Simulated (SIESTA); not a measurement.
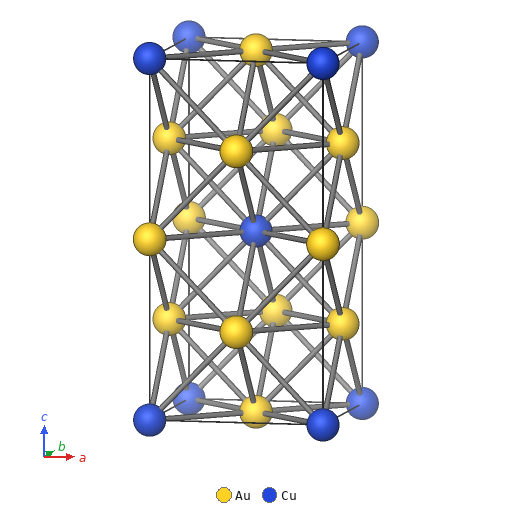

System: CuAu₃, space group I4/mmm (No. 139). The picture shows the conventional cell.

Structure:
```yaml
crystal:
  lattice:
    - [-1.99063, 1.99063, 4.08210]
    - [1.99063, -1.99063, 4.08210]
    - [1.99063, 1.99063, -4.08210]
  atoms:
    - { symbol: Au, position: [0.50000, 0.50000, 0.00000] }
    - { symbol: Au, position: [0.25000, 0.75000, 0.50000] }
    - { symbol: Au, position: [0.75000, 0.25000, 0.50000] }
    - { symbol: Cu, position: [0.00000, 0.00000, 0.00000] }
```

Method: DFT in numerical atomic orbitals with pseudopotentials, no spin polarisation; energies at scaled volumes of the given cell, shape and fractions fixed, counted from the fit's minimum, third-order Birch-Murnaghan fit (SIESTA 5.4.2). Level: PBEsol.

k mesh 9×9×9; occupations Fermi–Dirac; smearing width 0.05 eV; potentials PseudoDojo 0.4 standard, converted to PSML, two zetas on semicore shells; program settings basis DZP, mesh cutoff 800 Ry.

What does the calculation give for the energy and pressure against volume? The volume takes the values 15.21, 15.53, 15.85, 16.18, 16.50, 16.82, 17.15 Å³/atom.

A third-order Birch–Murnaghan fit gives V0 = 15.81 Å³/atom, B0 = 170 GPa and B′ = 5.5. The energy is 13.33 meV/atom at volume 15.21 Å³/atom and 50.43 meV/atom at 17.15 Å³/atom; the lowest computed point is at volume 15.85 Å³/atom (0.10 meV/atom), in a single well. The pressure falls from 7.45 GPa at volume 15.21 Å³/atom to −11.02 GPa at 17.15 Å³/atom, and changes sign near 15.81 Å³/atom.

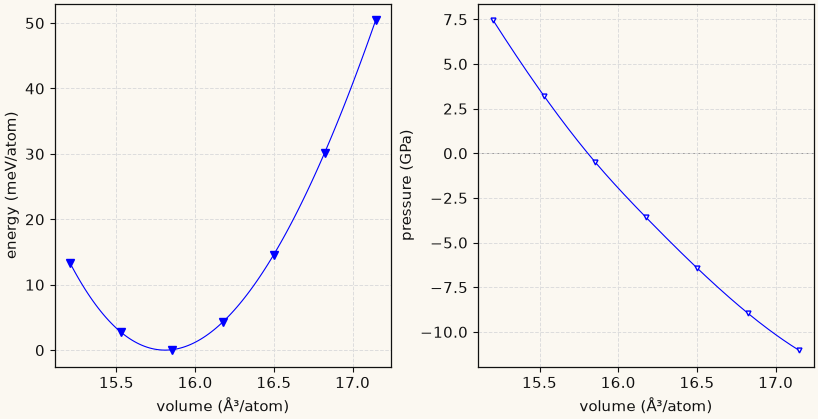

Keep in mind: mulliken charges of long orbitals; short basis over semicore shells; spin-orbit coupling left out, heavy elements; the atomic fractions, and in a volume scan the shape, are frozen while scaling, which makes layered, chain and framework solids too stiff.

The PBEsol equation of state behind this (4 atoms in its input) took 14 min (wall time) on one thread of Intel Xeon Platinum 8375C (Ice Lake). The host was shared, so the time is rough.
